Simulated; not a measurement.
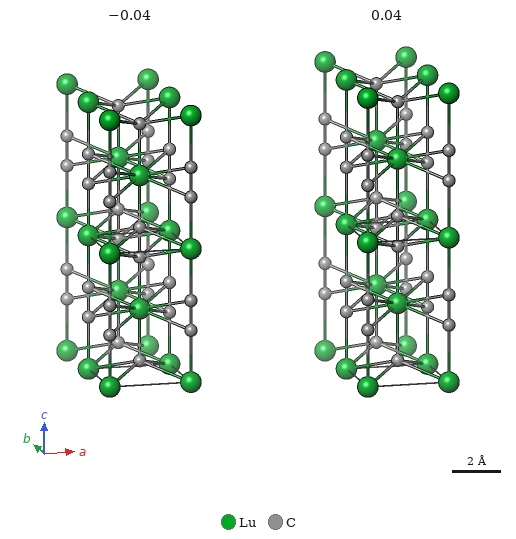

Crystalline LuC₂ (set up in I4/mmm), held at several strains, with the atoms relaxed (per unit of the tabulated number the cell is strained by 1.0 along c). The picture shows the first and the last member. Style: ball-and-stick. Shown: the conventional cell (2 times the calculation's cell), repeated 1 × 2 × 2 with one cell outlined, slightly off an axis. Lengths and directions refer to the drawn axes.

Computed with an electronic-structure code: PBEsol, built-in PAW. (plane-wave cutoff 420 eV; k-point mesh 9 × 9 × 9; occupations fermi-dirac; smearing width 0.05 eV; no spin polarisation; atoms relaxed in a fixed cell; force threshold 0.01 eV/Å)

| strain | energy (meV/atom) |
| --- | --- |
| −0.04 | 17.88 |
| −0.02 | −1.28 |
| −0.01 | ? |
| 0 | 0.00 |
| 0.01 | 6.96 |
| 0.02 | 17.48 |
| 0.04 | 46.94 |

One row is withheld. What does the calculation give there?

A parabola through three neighbouring rows (−0.02, 0, 0.01) gives, with Lagrange weights, (0.3333)(−1.28) + (1.0000)(0.00) + (−0.3333)(6.96) = −2.75 meV/atom. The calculation gives −2.91 meV/atom. The estimate is 0.16 meV/atom too high. The lowest tabulated energy lies at −0.01, so the unstrained cell isn't a minimum along this strain at this level. From the first member to the last: C–Lu 2.261 → 2.491 Å, C–C 1.294 → 1.318 Å.

The whole series:

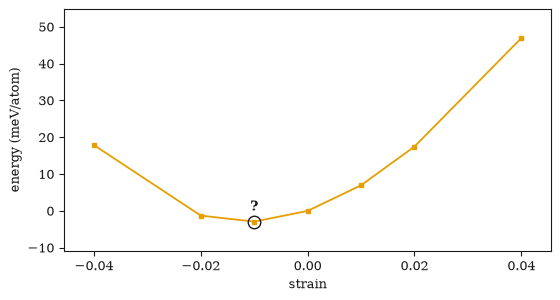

Whether another phase lies lower wasn't checked.

Timing: 7 timed runs behind this (PBEsol relaxation; inputs of 3 atoms) took 3.8 to 8 s of wall time each (median 6.9 s), on 2 threads of Intel Xeon Platinum 8488C (Sapphire Rapids). Launch command: `dft run input.yaml --threads 2 --pin off --max-ram 5632MiB --backend cpu --events-out ev --progress --plain --runs-dir out`. The hosts were shared, and the program was a development build.
